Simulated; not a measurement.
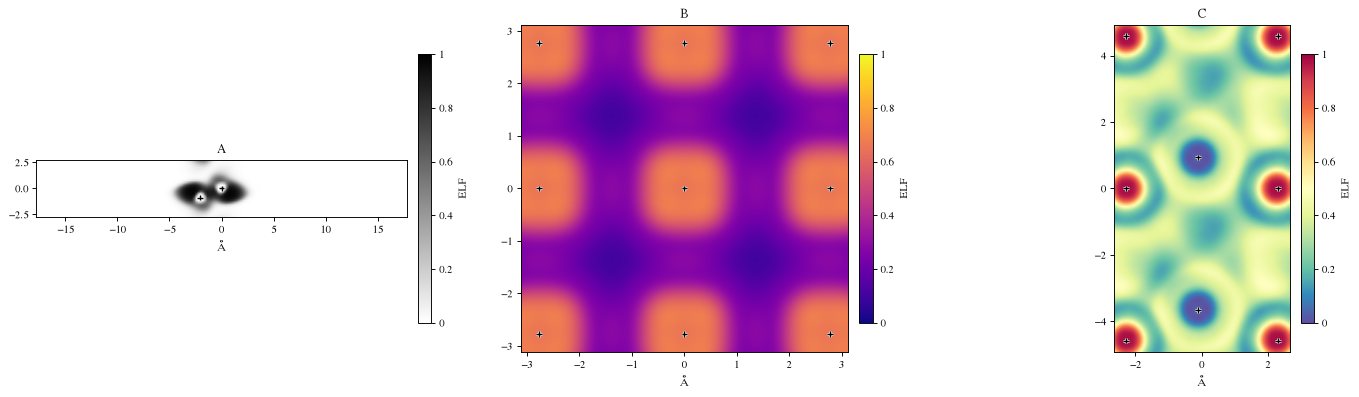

The ELF of 3 systems, each on a plane through atoms (crosses mark nuclei in the plane).

The calculation used DFT r2SCAN, scalar-relativistic, plane waves, PAW.

System 1: P, the (100) plane of the conventional cell. Space group Pmna; a structure from a database of computed crystals, not necessarily the ambient phase; changed on purpose from its base cell (strain +0.0350 x Voigt [0, 0, 1, 0, 0, 0], atoms carried along); not relaxed (largest force 0.4 eV/Å).

```
P
1.0
     3.28373    0.00000    0.00000
     0.00000   34.85703    0.00000
     0.00000    0.00000    4.79421
P
4
Direct
  0.00000 0.97026 0.59215
  0.00000 0.02974 0.40785
  0.50000 0.02974 0.09215
  0.50000 0.97026 0.90785
```

System 2: CoGe, the (010) plane of the conventional cell. Space group P2₁3; a structure from a database of computed crystals, not necessarily the ambient phase; the program warned that a starting moment wasn't kept; spin-polarised, but the moments vanished.

```xyz
8
Lattice="4.5800 0.0000 0.0000 0.0000 4.5800 0.0000 0.0000 0.0000 4.5800" Properties=species:S:1:pos:R:3 pbc="T T T"
Co    0.6247    0.6247    0.6247
Co    1.6653    3.9553    2.9147
Co    2.9147    1.6653    3.9553
Co    3.9553    2.9147    1.6653
Ge    3.8454    3.8454    3.8454
Ge    3.0247    0.7347    1.5553
Ge    1.5553    3.0247    0.7347
Ge    0.7347    1.5553    3.0247
```

System 3: Pt, the (001) plane of the conventional cell. Space group I4/mmm; changed on purpose from its base cell (strain +0.000 along x and y, +0.025 along z, atoms carried along).

```xyz
2
Lattice="1.9579 -1.9579 0.0000 1.9579 1.9579 0.0000 0.0000 0.0000 4.0137" Properties=species:S:1:pos:R:3 pbc="T T T"
Pt    0.0000    0.0000    0.0000
Pt    1.9579    0.0000    2.0068
```

Match each panel to its system.

Panel A is system 1, P: the plane holds P. P–P (2.25 Å): the ELF peaks at about 0.90 between the atoms: a shared electron pair. Panel B is system 3, Pt: the plane holds Pt. Pt–Pt (2.77 Å): the ELF is about 0.30 at the midpoint: no shared electron pair shows on this line. Panel C is system 2, CoGe: the plane holds Co and Ge. Co–Ge (2.37 Å): the ELF is about 0.40 at the midpoint.

Wall-clock times: r2SCAN single point (2 runs), 40 to 75 s each on one thread of Intel Xeon at 2.5 GHz (Skylake/Cascade Lake); r2SCAN cell relaxation (8 atoms), 6.3 min on 2 threads of Intel Xeon Platinum 8375C (Ice Lake). Launch command of the longest: `dft run input.yaml --threads 2 --pin off --max-ram 5120MiB --backend cpu --events-out ev --progress --plain --runs-dir out`. This isn't a like-for-like benchmark. The hosts were shared, so the times are rough. The program was a development build.
